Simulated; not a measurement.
**4,4'-bipyridine, between Au (111) faces with adatoms: one junction on several settings**

Aim: how far do functional, k-mesh, electrode thickness and cutoff move the conductance, and what does each cost?

The experiment to be reproduced. Break junctions of 4,4'-bipyridine on gold show two conductance states, at 1.6 × 10⁻⁴ and 6 × 10⁻⁴ G0 (Quek et al., Nat. Nanotechnol. (2009), arXiv:0901.1139).

Main program and level: unnamed code; DFT PBE, plane waves, PAW; relaxation of a junction, electrodes held but for their tips, in the first sound run; inputs show where later runs differ.

## 1. The starting structure

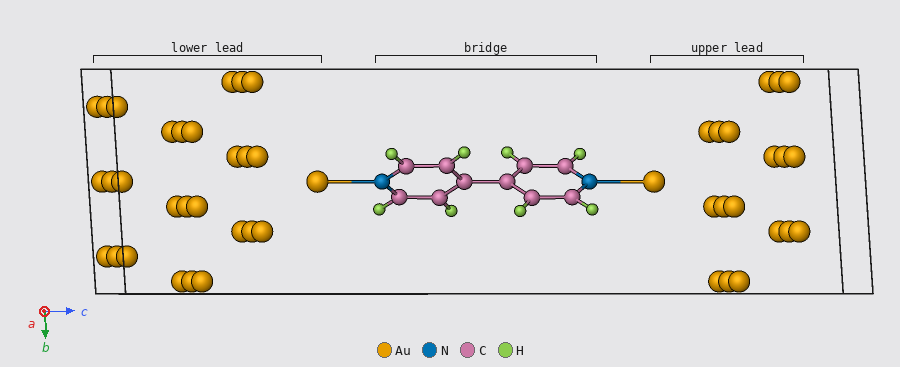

The cell as given, from the side, with the c axis across the page (gold orange, nitrogen blue, carbon pink, hydrogen green).

The cell holds 67 atoms: 47 Au, 2 N, 10 C and 8 H. Its edges and angles: a = 8.825 Å, b = 8.825 Å, c = 25.612 Å, α = 90.0°, β = 90.0°, γ = 60.0°. Electrodes: Au (111) 3x3 face with an adatom; the apex atoms were set 11.538 Å apart; the free molecule is c1cc(-c2ccncc2)ccn1. Regions: lower lead, 28 atoms (28 Au); bridge, 20 atoms (2 N, 10 C and 8 H); upper lead, 19 atoms (19 Au). The structure is stacked along c, and the current runs across the ab planes.

## 2. Relaxation of the scattering region, 67 atoms

The bridge and the electrodes' tips relax, while 45 atoms stay at the lead's spacing, so that the ends still repeat as a lead.

Input file input.yaml:

```yaml
crystal:
  lattice:
    - [8.8246926292, 0.0, 0.0]
    - [4.4123463146, 7.6424079975, 0.0]
    - [0.0, 0.0, 25.612271734]
  atoms:
    - { symbol: Au, position: [0.833333333, 0.833333333, 0.0] }
    - { symbol: Au, position: [0.833333333, 0.166666667, 0.0] }
    - { symbol: Au, position: [0.833333333, 0.5, 0.0] }
    - { symbol: Au, position: [0.166666667, 0.833333333, 0.0] }
    - { symbol: Au, position: [0.166666667, 0.166666667, 0.0] }
    - { symbol: Au, position: [0.166666667, 0.5, 0.0] }
    - { symbol: Au, position: [0.5, 0.833333333, 0.0] }
    - { symbol: Au, position: [0.5, 0.166666667, 0.0] }
    - { symbol: Au, position: [0.5, 0.5, 0.0] }
    - { symbol: Au, position: [0.944444444, 0.944444444, 0.093774467] }
    - { symbol: Au, position: [0.944444444, 0.277777778, 0.093774467] }
    - { symbol: Au, position: [0.944444444, 0.611111111, 0.093774467] }
    - { symbol: Au, position: [0.277777778, 0.944444444, 0.093774467] }
    - { symbol: Au, position: [0.277777778, 0.277777778, 0.093774467] }
    - { symbol: Au, position: [0.277777778, 0.611111111, 0.093774467] }
    - { symbol: Au, position: [0.611111111, 0.944444444, 0.093774467] }
    - { symbol: Au, position: [0.611111111, 0.277777778, 0.093774467] }
    - { symbol: Au, position: [0.611111111, 0.611111111, 0.093774467] }
    - { symbol: Au, position: [0.055555556, 0.055555556, 0.187548933] }
    - { symbol: Au, position: [0.055555556, 0.388888889, 0.187548933] }
    - { symbol: Au, position: [0.055555556, 0.722222222, 0.187548933] }
    - { symbol: Au, position: [0.388888889, 0.055555556, 0.187548933] }
    - { symbol: Au, position: [0.388888889, 0.388888889, 0.187548933] }
    - { symbol: Au, position: [0.388888889, 0.722222222, 0.187548933] }
    - { symbol: Au, position: [0.722222222, 0.055555556, 0.187548933] }
    - { symbol: Au, position: [0.722222222, 0.388888889, 0.187548933] }
    - { symbol: Au, position: [0.722222222, 0.722222222, 0.187548933] }
    - { symbol: Au, position: [0.5, 0.5, 0.274759187] }
    - { symbol: "N", position: [0.500000661, 0.499997952, 0.361237264] }
    - { symbol: C, position: [0.350070824, 0.56862764, 0.388915138] }
    - { symbol: C, position: [0.343456455, 0.571436543, 0.443009876] }
    - { symbol: C, position: [0.500001497, 0.499995894, 0.471293044] }
    - { symbol: C, position: [0.656546092, 0.428555989, 0.443009668] }
    - { symbol: C, position: [0.649930785, 0.431367015, 0.388914939] }
    - { symbol: C, position: [0.500001848, 0.499995996, 0.528706958] }
    - { symbol: C, position: [0.585106346, 0.571436611, 0.556990087] }
    - { symbol: C, position: [0.581300989, 0.568627721, 0.611084824] }
    - { symbol: "N", position: [0.500001045, 0.499997989, 0.638762736] }
    - { symbol: C, position: [0.418701791, 0.431366989, 0.611085104] }
    - { symbol: C, position: [0.414897217, 0.428556084, 0.556990375] }
    - { symbol: H, position: [0.231054721, 0.62353869, 0.36577913] }
    - { symbol: H, position: [0.21757933, 0.630255364, 0.462574061] }
    - { symbol: H, position: [0.782423514, 0.36973672, 0.462573634] }
    - { symbol: H, position: [0.768946576, 0.376457217, 0.365778738] }
    - { symbol: H, position: [0.652164829, 0.630255221, 0.537425931] }
    - { symbol: H, position: [0.645406145, 0.623538714, 0.634220809] }
    - { symbol: H, position: [0.354596138, 0.376457025, 0.634221377] }
    - { symbol: H, position: [0.347839007, 0.369736769, 0.537426454] }
    - { symbol: Au, position: [0.5, 0.5, 0.725240813] }
    - { symbol: Au, position: [0.277777778, 0.277777778, 0.812451067] }
    - { symbol: Au, position: [0.277777778, 0.611111111, 0.812451067] }
    - { symbol: Au, position: [0.277777778, 0.944444444, 0.812451067] }
    - { symbol: Au, position: [0.611111111, 0.277777778, 0.812451067] }
    - { symbol: Au, position: [0.611111111, 0.611111111, 0.812451067] }
    - { symbol: Au, position: [0.611111111, 0.944444444, 0.812451067] }
    - { symbol: Au, position: [0.944444444, 0.277777778, 0.812451067] }
    - { symbol: Au, position: [0.944444444, 0.611111111, 0.812451067] }
    - { symbol: Au, position: [0.944444444, 0.944444444, 0.812451067] }
    - { symbol: Au, position: [0.388888889, 0.388888889, 0.906225533] }
    - { symbol: Au, position: [0.388888889, 0.722222222, 0.906225533] }
    - { symbol: Au, position: [0.388888889, 0.055555556, 0.906225533] }
    - { symbol: Au, position: [0.722222222, 0.388888889, 0.906225533] }
    - { symbol: Au, position: [0.722222222, 0.722222222, 0.906225533] }
    - { symbol: Au, position: [0.722222222, 0.055555556, 0.906225533] }
    - { symbol: Au, position: [0.055555556, 0.388888889, 0.906225533] }
    - { symbol: Au, position: [0.055555556, 0.722222222, 0.906225533] }
    - { symbol: Au, position: [0.055555556, 0.055555556, 0.906225533] }
kpoints:
  mp_grid: { grid: [2, 2, 1] }
scf:
  occupations: { method: fermi_dirac, width: 0.1 }
hamiltonian:
  xc: pbe
relax:
  constraints:
    - { sites: [0, 1, 2, 3, 4, 5, 6, 7, 8, 9, 10, 11, 12, 13, 14, 15, 16, 17, 18, 19, 20, 21, 22, 23, 24, 25, 26, 49, 50, 51, 52, 53, 54, 55, 56, 57, 58, 59, 60, 61, 62, 63, 64, 65, 66] }
  f_tol: 0.05
  max_steps: 35
```

Command:

```bash
> dft run input.yaml --threads 16 --pin off --max-ram 61440MiB --backend cuda --events-out ev --progress --plain --runs-dir out --max-vram 78GiB
```

Numbers of over 12 decimals in the logs are rounded to 6 here.

The program printed:

```text
Warning: the atoms were moved onto the symmetric positions of the space group found under crystal.symmetry.tolerance 1.0e-5 (fractional; no operation is sought that the atoms, as they stand in a round, miss by more than twice it, and no atom is moved by as much as it), and the run uses the moved positions. Before a round's move an operation carried an atom to 4.90e-5 Å from where it should land, the largest such dist [...]
[...]
SCF 1 converged in 10 iterations: F = -621414.373150 eV  dr2 = 9.05e-7
[...]
SCF 2 converged in 5 iterations: F = -621414.422437 eV  dr2 = 4.35e-6
[...]
SCF 3 converged in 6 iterations: F = -621414.449492 eV  dr2 = 9.15e-7
[...]
SCF 4 converged in 6 iterations: F = -621414.467253 eV  dr2 = 3.26e-6
[...]
SCF 5 converged in 6 iterations: F = -621414.482775 eV  dr2 = 1.15e-6
[...]
SCF 6 converged in 5 iterations: F = -621414.490958 eV  dr2 = 2.44e-6
[...]
SCF 7 converged in 4 iterations: F = -621414.490960 eV  dr2 = 5.06e-8
[...]
SCF converged after 4 iterations
[...]
- { symbol: Au, position: [0.5, 0.5, 4.556885468585732e-18] }
    - { symbol: Au, position: [0.9444444445, 0.944444, 0.093774] }
    - { symbol: Au, position: [0.944444, 0.277778, 0.093774] }
    - { symbol: Au, position: [0.9444444445, 0.611111, 0.093774] }
    - { symbol: Au, position: [0.277778, 0.944444, 0.093774] }
    - { symbol: Au, position: [0.277777778, 0.277778, 0.093774] }
    - { symbol: Au, position: [0.277777778, 0.611111, 0.093774] }
    - { symbol: Au, position: [0.611111, 0.944444, 0.093774] }
    - { symbol: Au, position: [0.611111111, 0.277778, 0.093774] }
    - { symbol: Au, position: [0.611111111, 0.611111, 0.093774] }
    - { symbol: Au, position: [0.055556, 0.055556, 0.187549] }
    - { symbol: Au, position: [0.055556, 0.388888889, 0.187549] }
    - { symbol: Au, position: [0.055556, 0.722222, 0.187549] }
    - { symbol: Au, position: [0.388889, 0.055556, 0.187549] }
    - { symbol: Au, position: [0.388889, 0.388888889, 0.187549] }
    - { symbol: Au, position: [0.388889, 0.722222, 0.187549] }
    - { symbol: Au, position: [0.722222, 0.055556, 0.187549] }
    - { symbol: Au, position: [0.722222, 0.388888889, 0.187549] }
    - { symbol: Au, position: [0.722222, 0.722222, 0.187549] }
    - { symbol: Au, position: [0.497189, 0.502715, 0.273798] }
    - { symbol: N, position: [0.498789, 0.500821, 0.360144] }
    - { symbol: C, position: [0.353169, 0.539267, 0.387779] }
    - { symbol: C, position: [0.348660, 0.539453, 0.441943] }
    - { symbol: C, position: [0.499387, 0.500190, 0.471283] }
    - { symbol: C, position: [0.649792, 0.461306, 0.441824] }
    - { symbol: C, position: [0.644700, 0.462085, 0.387656] }
    - { symbol: C, position: [0.499578, 0.499810, 0.528717] }
    - { symbol: C, position: [0.611099, 0.538694, 0.558176] }
    - { symbol: C, position: [0.606785, 0.537915, 0.612344] }
    - { symbol: N, position: [0.499609, 0.499179, 0.639856] }
    - { symbol: C, position: [0.392436, 0.460733, 0.612221] }
    - { symbol: C, position: [0.388113, 0.460547, 0.558057] }
    - { symbol: H, position: [0.236726, 0.571670, 0.364864] }
    - { symbol: H, position: [0.225404, 0.575111, 0.461289] }
    - { symbol: H, position: [0.773260, 0.425413, 0.461071] }
    - { symbol: H, position: [0.760888, 0.429927, 0.364639] }
    - { symbol: H, position: [0.698673, 0.574587, 0.538929] }
    - { symbol: H, position: [0.690815, 0.570073, 0.635361] }
    - { symbol: H, position: [0.308396, 0.428330, 0.635136] }
    - { symbol: H, position: [0.300515, 0.424889, 0.538711] }
    - { symbol: Au, position: [0.499904, 0.497285, 0.726202] }
    - { symbol: Au, position: [0.277777778, 0.277778, 0.812451] }
    - { symbol: Au, position: [0.277777778, 0.611111, 0.812451] }
    - { symbol: Au, position: [0.277778, 0.944444, 0.812451] }
    - { symbol: Au, position: [0.611111111, 0.277778, 0.812451] }
    - { symbol: Au, position: [0.611111111, 0.611111, 0.812451] }
    - { symbol: Au, position: [0.611111, 0.944444, 0.812451] }
    - { symbol: Au, position: [0.944444, 0.277778, 0.812451] }
    - { symbol: Au, position: [0.9444444445, 0.611111, 0.812451] }
    - { symbol: Au, position: [0.9444444445, 0.944444, 0.812451] }
    - { symbol: Au, position: [0.388889, 0.388888889, 0.906226] }
    - { symbol: Au, position: [0.388889, 0.722222, 0.906226] }
    - { symbol: Au, position: [0.388889, 0.055556, 0.906226] }
    - { symbol: Au, position: [0.722222, 0.388888889, 0.906226] }
    - { symbol: Au, position: [0.722222, 0.722222, 0.906226] }
    - { symbol: Au, position: [0.722222, 0.055556, 0.906226] }
    - { symbol: Au, position: [0.055556, 0.388888889, 0.906226] }
    - { symbol: Au, position: [0.055556, 0.722222, 0.906226] }
    - { symbol: Au, position: [0.055556, 0.055556, 0.906226] }
```

Wall time 7.8 s (1 × NVIDIA GB200 with 16 threads of Arm Neoverse V2, shared host); peak memory 1.6 GiB.

This run has no spin polarisation although its electron count is odd.

The steps of the relaxation:

```
step  energy less that of the first step (eV)  largest force component (eV/Å)
   1                                   0.0000                          0.3309
   2                                  -0.0493                          0.2286
   3                                  -0.0763                          0.1219
   4                                  -0.0941                          0.1654
   5                                  -0.1096                          0.1080
   6                                  -0.1178                          0.0465
   7                                  -0.1178                          0.0461
```

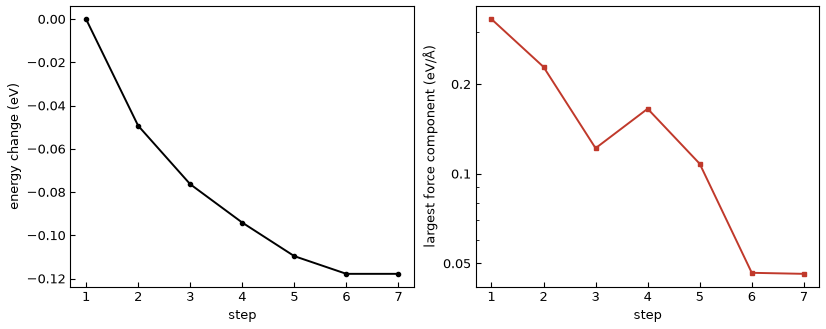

Energy and largest force along the relaxation.

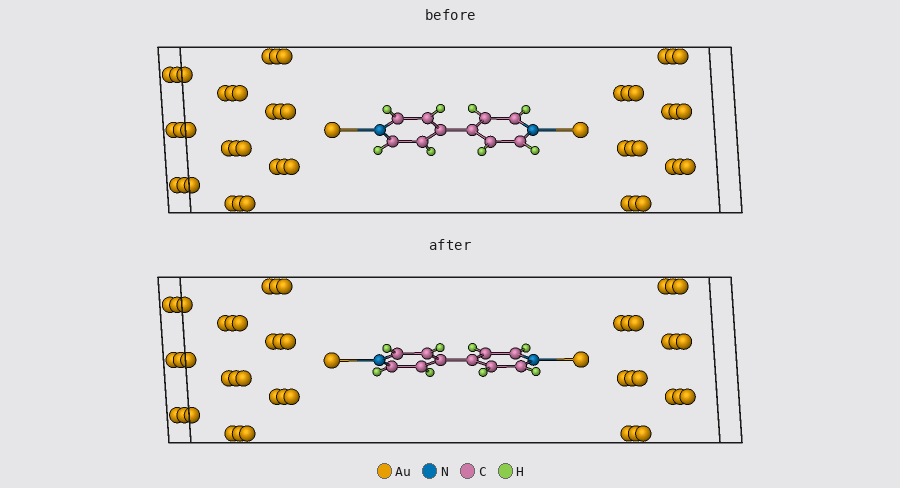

The structure before and after the relaxation, drawn at the same scale.

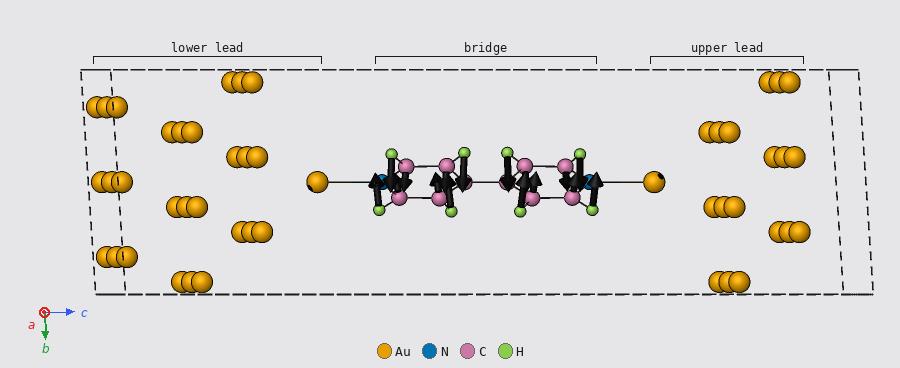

Displacements in the relaxation, exaggerated; the longest in the cell stands for 0.46 Å.

The atoms that moved most (Å):

| atom | dx | dy | dz | length |
| --- | --- | --- | --- | --- |
| H43 | 0.165 | 0.425 | -0.038 | 0.458 |
| H45 | 0.165 | -0.425 | 0.038 | 0.458 |
| H48 | -0.174 | 0.421 | 0.033 | 0.457 |
| H42 | -0.174 | -0.421 | -0.033 | 0.457 |
| H44 | 0.165 | 0.409 | -0.029 | 0.442 |
| H46 | 0.165 | -0.409 | 0.029 | 0.442 |
| H47 | -0.179 | 0.396 | 0.023 | 0.436 |
| H41 | -0.179 | -0.396 | -0.023 | 0.435 |

This step gave:

```
energy at zero smearing : -621413.9653 eV
```

The largest force component on a free atom ends at 0.046 eV/Å, under the limit of 0.05. The apex atoms end 11.59 Å apart, and their nearest bridge atoms lie at 2.21 Å (Au–N) and 2.21 Å (Au–N).

[end of part 1 of 5]

[Logs are printed without paths, hosts, clocks, repeated set-up lines and the standing remarks that a program may print on its own settings, such as how far it seeks lower states.]

[Hosts, paths, dates, database ids (printed as entryN), source tags and the programs' standing remarks are cut or masked in the printed files.]
